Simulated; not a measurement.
## Geometry relaxation, with input and output: Si₂N₂O (part 1 of 2)

The run: geometry relaxation of Si₂N₂O (Cmc2₁, 10 atoms in the cell). Method and program: DFT PBE, scalar-relativistic, plane waves, PAW, no spin polarisation.

The structure derives from an entry of the Crystallography Open Database. It belongs to a series of runs on one base structure; here: cell and atoms relaxed tightly for response.

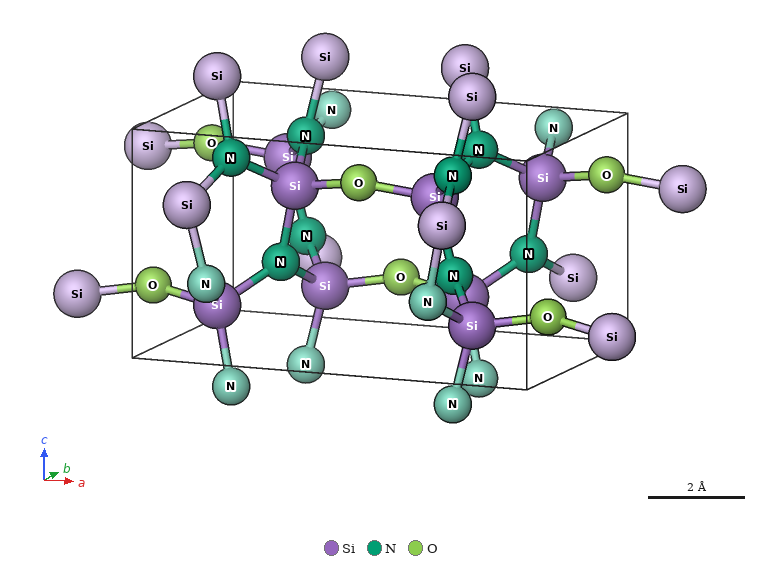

**Figure 1.** The structure as given in the input (ball-and-stick view of the cell 2 times as large as that of the calculation, set on its symmetry axes, seen slightly off an axis; neighbours outside the cell are drawn fainter). Near neighbours in the crystal (not all of them lie inside the picture): Si has 3 N at 1.73 to 1.74 Å and 1 O at 1.64 Å; N has 3 Si at 1.73 to 1.74 Å; O has 2 Si at 1.64 Å.

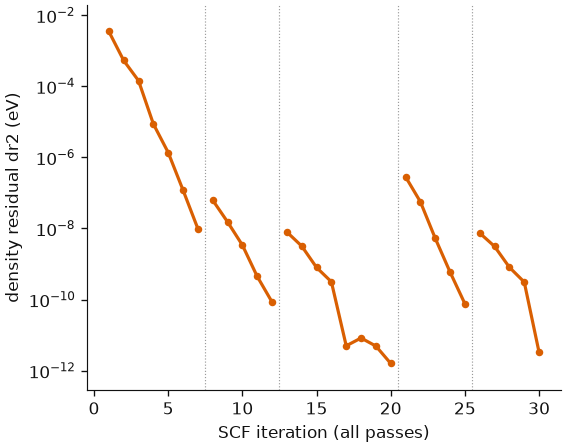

**Figure 2.** Convergence of the self-consistent field: density residual dr2 against the SCF iteration. The dotted lines part the SCF passes of the relaxation: geometry steps, rejected trials and re-solves on a re-selected basis. The 5 passes take 5 to 8 iterations each, 30 in all.

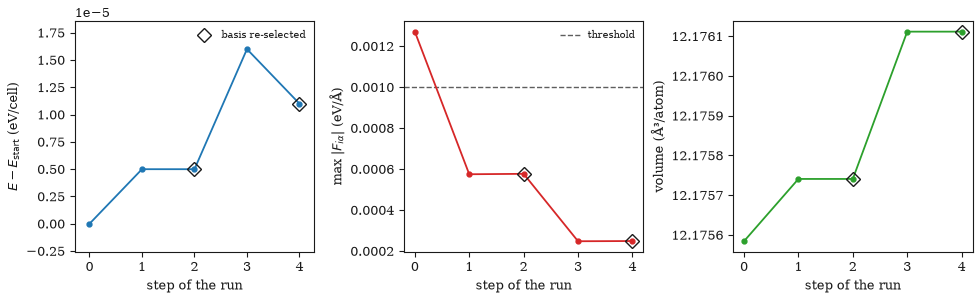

**Figure 3.** Progress of the relaxation, step by step (the first geometry is step 0 here and step 1 in the log). The atoms keep their places (all moves are under 0.005 Å). The cell stays as it was. The space group stays Cmc2_1 (No. 36). Over 2 geometry steps the energy rises by next to nothing (0.0 meV per cell of the calculation). Largest force component: 0.0013 eV/Å at the start, 0.00025 eV/Å at the end. The pressure goes from 0.00 to 0.00 GPa. 1 further SCF at an unchanged geometry re-selected the plane-wave basis for the new cell. The energy change given includes the shifts at the re-selections in mid-walk, which come without any move. A last SCF at the same geometry on a re-selected plane-wave basis shifts the energy by next to nothing (0.0 meV per cell of the calculation).

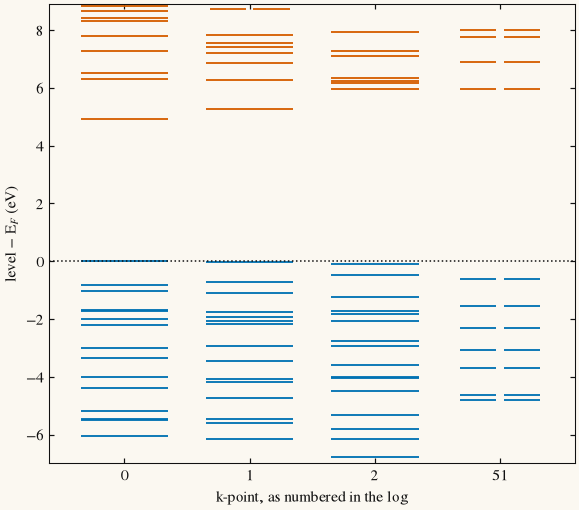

**Figure 4.** Kohn–Sham levels near the Fermi level (dotted) at the few k-points that the log prints; levels within 0.02 eV of each other stand side by side. Among these points the highest filled and lowest empty levels are 4.91 eV apart, which is the gap on the mesh.

The input and output of the run follow.

The input
```yaml
crystal:
  lattice:
    - [4.4816174675, -2.7741297267, 0.0]
    - [4.4816174675, 2.7741297267, 0.0]
    - [0.0, 0.0, 4.8966410011]
  atoms:
    - { symbol: Si, position: [0.0265563431, 0.3273913362, 0.2755526292] }
    - { symbol: Si, position: [0.9734436569, 0.6726086638, 0.7755526292] }
    - { symbol: Si, position: [0.6726086638, 0.9734436569, 0.2755526292] }
    - { symbol: Si, position: [0.3273913362, 0.0265563431, 0.7755526292] }
    - { symbol: "N", position: [0.0957423621, 0.3428419313, 0.6197857898] }
    - { symbol: "N", position: [0.9042576379, 0.6571580687, 0.1197857898] }
    - { symbol: "N", position: [0.6571580687, 0.9042576379, 0.6197857898] }
    - { symbol: "N", position: [0.3428419313, 0.0957423621, 0.1197857898] }
    - { symbol: O, position: [0.7901820871, 0.2098179129, 0.2253231622] }
    - { symbol: O, position: [0.2098179129, 0.7901820871, 0.7253231622] }
basis:
  ecutwfc: 420
kpoints:
  mp_grid: { grid: [6, 6, 6] }
hamiltonian:
  xc: pbe
scf:
  occupations: { method: fixed }
output:
  forces: true
  stress: true
  eigenvalues: true
relax:
  adjacent_minimum: "off"
  f_tol: 0.001
  max_steps: 60
  cell: { stress_tol: 0.01 }
```

Launched with:
```bash
dft run input.yaml --threads 4 --pin off --max-ram 12288MiB --backend cpu --events-out ev --progress --plain --runs-dir out
```

Output
```
Engine: dft, x86_64-unknown-linux-gnu
Pseudopotentials: kind: paw
Pseudopotential: Si, paw, valence charge 4, recommended cutoff 420 eV (normal), Si.paw
Pseudopotential: N, paw, valence charge 5, recommended cutoff 420 eV (normal), N.paw
Pseudopotential: O, paw, valence charge 6, recommended cutoff 420 eV (normal), O.paw
Functional definition: PBE
  parameter kappa = 0.804
  parameter beta = 0.06672455060314922
  exchange = pbe_x(kappa = kappa, mu = beta*pi^2/3)
  correlation = pbe_c(beta = beta)
Crystal: 10 atoms, lattice volume = 121.756 Å³
Basis set: ecut = 420 eV, 2359 PW (Γ), exchange–correlation on 72×72×72 points (8 copies of the dense FFT grid, shifted against one another)
Bands: 34, of which v1, the nominal top of the filled ones, is band 24 counted from 1 (23 counted from 0)
Symmetry: 4 space group operations
Space group: Cmc21 (ITA 36), of the structure as read, at distance tolerance 5.0e-5 Å
k-points: 52 of 216 (time reversal used)
Non-local potential: Si, projectors of the file, l = 0: 2, l = 1: 2, l = 2: 2
Non-local potential: N, projectors of the file, l = 0: 2, l = 1: 2, l = 2: 1
Non-local potential: O, projectors of the file, l = 0: 2, l = 1: 2, l = 2: 1
PAW form: soft (Blöchl's): semilocal exchange-correlation on the pseudo side does not see the compensation charge
PAW one-centre angular grid: Si, 110 points (default); XC on 64 Gauss nodes
PAW one-centre angular grid: N, 110 points (default); XC on 64 Gauss nodes
PAW one-centre angular grid: O, 110 points (default); XC on 64 Gauss nodes
Initial density: superposition of atomic densities (neutral atoms: chi_scale 0, normalization atom), corrected by the library's trained network
Initial wavefunctions: pseudopotential atomic-orbital guess
Functional: x = pbe(κ = 0.804, μ = 0.2195149727645171), c = pbe(β = 0.06672455060314922)
SCF iter   1: F=—  HF=-5225.298858 eV  |F-HF|=—  |Δ(HF+E_count)|=         —  Δρ=2.05e-3  dr2=3.49e-3  ethr=1.77e-3  ⟨swp⟩=5.0  Hψ=7834  notcnv=0  defer=398
preconditioner: auto → Resta (q_TF=auto, 2.336 Å⁻¹)  ε∞=3.5  [insulator: Δε(μ)=4.892 eV  Ē_g=14.892 eV  n_scr=22 (ndim 8)  ℏωp=23.3 eV  f_vac=0.103  ε∞_Penn≈3.5]
SCF iter   2: F=—  HF=-5225.300346 eV  |F-HF|=—  |Δ(HF+E_count)|=   1.49e-3  Δρ=1.04e-3  dr2=5.32e-4  ethr=7.27e-6  ⟨swp⟩=2.3  Hψ=3555  notcnv=0  defer=416
SCF iter   3: F=—  HF=-5225.300788 eV  |F-HF|=—  |Δ(HF+E_count)|=   4.41e-4  Δρ=4.77e-4  dr2=1.44e-4  ethr=1.11e-6  ⟨swp⟩=2.8  Hψ=2825  notcnv=0  defer=415
SCF iter   4: F=—  HF=-5225.300983 eV  |F-HF|=—  |Δ(HF+E_count)|=   1.96e-4  Δρ=9.35e-5  dr2=8.72e-6  ethr=3.00e-7  ⟨swp⟩=2.0  Hψ=2649  notcnv=0  defer=416
SCF iter   5: F=—  HF=-5225.300997 eV  |F-HF|=—  |Δ(HF+E_count)|=   1.41e-5  Δρ=3.36e-5  dr2=1.37e-6  ethr=1.82e-8  ⟨swp⟩=2.0  Hψ=2845  notcnv=0  defer=285
SCF iter   6: F=—  HF=-5225.300999 eV  |F-HF|=—  |Δ(HF+E_count)|=   1.93e-6  Δρ=9.06e-6  dr2=1.20e-7  ethr=2.85e-9  ⟨swp⟩=2.2  Hψ=2525  notcnv=0  defer=294
SCF iter   7: F=-5225.301000 eV  HF=-5225.301000 eV  |F-HF|=1.34e-8  |Δ(HF+E_count)|=   1.55e-7  Δρ=3.00e-6  dr2=9.86e-9  ethr=2.08e-10  ⟨swp⟩=13.8  Hψ=10127  notcnv=0
SCF 1 converged in 7 iterations: F = -5225.301000 eV  dr2 = 9.86e-9
  greatest PAW one-centre occupation: 0.862 electrons in one spin orbital (limit 2), on the O atom at site 9 (counted from 0), in its partial waves of l = 0
relax step   1: F+E_penalty+E_count = -5225.30099952 eV  Δ(F+E_penalty+E_count) = +0.000e0 eV  max|allowed force component| = 1.271e-3 eV/Å  Δτ_max = 0.0000 Å  P = +0.004 GPa  Ω = 121.756 Å³  (7 SCF iters, dr2 threshold 1.00e-7 eV, accepted)
Crystal: 10 atoms, lattice volume = 121.757 Å³
Initial density: handed on by an earlier stage of this run
Initial wavefunctions: those handed on with the density
iter 1 solved again at ethr=1.13e-10 eV; its pass at ethr=3.10e-3 eV (dr2=5.43e-8 eV) is discarded
SCF iter   1: F=—  HF=-5225.300981 eV  |F-HF|=—  |Δ(HF+E_count)|=         —  Δρ=7.61e-6  dr2=6.25e-8  ethr=1.13e-10  ⟨swp⟩=3.1  Hψ=7772  notcnv=0
preconditioner: auto → Resta (q_TF=auto, 2.336 Å⁻¹)  ε∞=3.5  [insulator: Δε(μ)=4.906 eV  Ē_g=14.882 eV  n_scr=22 (ndim 8)  ℏωp=23.3 eV  f_vac=0.103  ε∞_Penn≈3.5]
SCF iter   2: F=—  HF=-5225.300995 eV  |F-HF|=—  |Δ(HF+E_count)|=   1.37e-5  Δρ=3.84e-6  dr2=1.53e-8  ethr=1.13e-10  ⟨swp⟩=2.0  Hψ=2861  notcnv=0
SCF iter   3: F=—  HF=-5225.300995 eV  |F-HF|=—  |Δ(HF+E_count)|=   3.14e-9  Δρ=1.55e-6  dr2=3.40e-9  ethr=3.18e-11  ⟨swp⟩=2.0  Hψ=2459  notcnv=0
SCF iter   4: F=—  HF=-5225.300995 eV  |F-HF|=—  |Δ(HF+E_count)|=   1.54e-9  Δρ=5.38e-7  dr2=4.47e-10  ethr=7.08e-12  ⟨swp⟩=2.0  Hψ=2405  notcnv=0
SCF iter   5: F=-5225.300995 eV  HF=-5225.300995 eV  |F-HF|=1.16e-10  |Δ(HF+E_count)|=  5.38e-10  Δρ=2.42e-7  dr2=8.51e-11  ethr=1.00e-12  ⟨swp⟩=6.9  Hψ=8570  notcnv=0
SCF 2 converged in 5 iterations: F = -5225.300995 eV  dr2 = 8.51e-11
relax step   2: F+E_penalty+E_count = -5225.30099511 eV  Δ(F+E_penalty+E_count) = +4.411e-6 eV  max|allowed force component| = 5.748e-4 eV/Å  Δτ_max = 0.0000 Å  P = +0.002 GPa  Ω = 121.757 Å³  energy of the carried Pulay correction = -4.589e-6 eV  (5 SCF iters, dr2 threshold 1.01e-10 eV, accepted)
Initial wavefunctions: pseudopotential atomic-orbital guess (no wavefunctions were taken with the density)
iter 1 solved again at ethr=1.11e-7 eV; its pass at ethr=3.10e-3 eV (dr2=5.31e-5 eV) is discarded
SCF iter   1: F=—  HF=-5225.300988 eV  |F-HF|=—  |Δ(HF+E_count)|=         —  Δρ=4.02e-6  dr2=7.94e-9  ethr=1.11e-7  ⟨swp⟩=4.0  Hψ=12708  notcnv=0  defer=415
eigensolver tolerance schedule: the retry pair's looser diagonalisation over-reported the residual by 6679.68 of it (diagonalisation noise at 0.31 of the residual, at the tolerance the schedule requests for it); recorded, not acted on — ethr = c·dr2/N_el stays at c = 1.0e-1
preconditioner: auto → Resta (q_TF=auto, 2.336 Å⁻¹)  ε∞=3.5  [insulator: Δε(μ)=4.906 eV  Ē_g=14.891 eV  n_scr=22 (ndim 8)  ℏωp=23.3 eV  f_vac=0.103  ε∞_Penn≈3.5]
SCF iter   2: F=—  HF=-5225.300995 eV  |F-HF|=—  |Δ(HF+E_count)|=   7.02e-6  Δρ=2.17e-6  dr2=3.19e-9  ethr=1.65e-11  ⟨swp⟩=3.3  Hψ=4224  notcnv=0  defer=401
SCF iter   3: F=—  HF=-5225.300995 eV  |F-HF|=—  |Δ(HF+E_count)|=  3.35e-10  Δρ=1.22e-6  dr2=7.98e-10  ethr=6.65e-12  ⟨swp⟩=2.0  Hψ=2497  notcnv=0  defer=401
SCF iter   4: F=—  HF=-5225.300995 eV  |F-HF|=—  |Δ(HF+E_count)|=  3.46e-11  Δρ=7.93e-7  dr2=3.15e-10  ethr=1.66e-12  ⟨swp⟩=1.0  Hψ=1597  notcnv=0  defer=401
SCF iter   5: F=—  HF=-5225.300995 eV  |F-HF|=—  |Δ(HF+E_count)|=  8.64e-11  Δρ=7.68e-8  dr2=4.98e-12  ethr=1.00e-12  ⟨swp⟩=2.8  Hψ=2908  notcnv=0  defer=401
SCF iter   6: F=—  HF=-5225.300995 eV  |F-HF|=—  |Δ(HF+E_count)|=  9.09e-13  Δρ=1.29e-7  dr2=8.26e-12  ethr=1.00e-12  ⟨swp⟩=14.7  Hψ=11448  notcnv=0
SCF iter   7: F=—  HF=-5225.300995 eV  |F-HF|=—  |Δ(HF+E_count)|=    0.00e0  Δρ=1.00e-7  dr2=4.90e-12  ethr=1.00e-12  ⟨swp⟩=1.0  Hψ=1597  notcnv=0
SCF iter   8: F=-5225.300995 eV  HF=-5225.300995 eV  |F-HF|=0.00e0  |Δ(HF+E_count)|=  1.82e-12  Δρ=5.76e-8  dr2=1.59e-12  ethr=1.00e-12  ⟨swp⟩=5.0  Hψ=6277  notcnv=0
SCF 3 converged in 8 iterations: F = -5225.300995 eV  dr2 = 1.59e-12
relax step   3: F+E_penalty+E_count = -5225.30099511 eV  Δ(F+E_penalty+E_count) = -1.910e-11 eV  max|allowed force component| = 5.768e-4 eV/Å  Δτ_max = 0.0000 Å  P = +0.002 GPa  Ω = 121.757 Å³  stress off target by 1.08e-2 GPa  SCF on the basis re-selected at this cell (its energy is not comparable with the rows above)  (8 SCF iters)
basis re-selected at this cell: Δ(F+E_penalty+E_count) = -1.910e-11 eV, ΔP = +0.000 GPa vs the last step (what re-selecting the basis moved, of the pressure what is left beyond the Pulay correction that the steps carried, after the strain that the cell walked since its last selection, with what the two solves' SCF thresholds leave and, on support functions, any second-order correction that the steps lacked; it is no measure of the basis error at this ecutwfc). This SCF's stress stands 1.08e-2 GPa from its target on what of the cell is left free (relax.cell.stress_tol is 1.00e-2 GPa) and its largest allowed force component is 5.77e-4 eV/Å (relax.f_tol is 1.00e-3 eV/Å): not within both, so this SCF does not close the relaxation
Crystal: 10 atoms, lattice volume = 121.761 Å³
iter 1 solved again at ethr=4.54e-10 eV; its pass at ethr=3.10e-3 eV (dr2=2.18e-7 eV) is discarded
```

Timing: the PBE cell relaxation behind this (10 atoms in its input) took 48 s (wall time) on 4 threads of AMD EPYC (Zen 3), with a peak memory of 0.54 GiB. The host was shared with other jobs. The program was a development build.
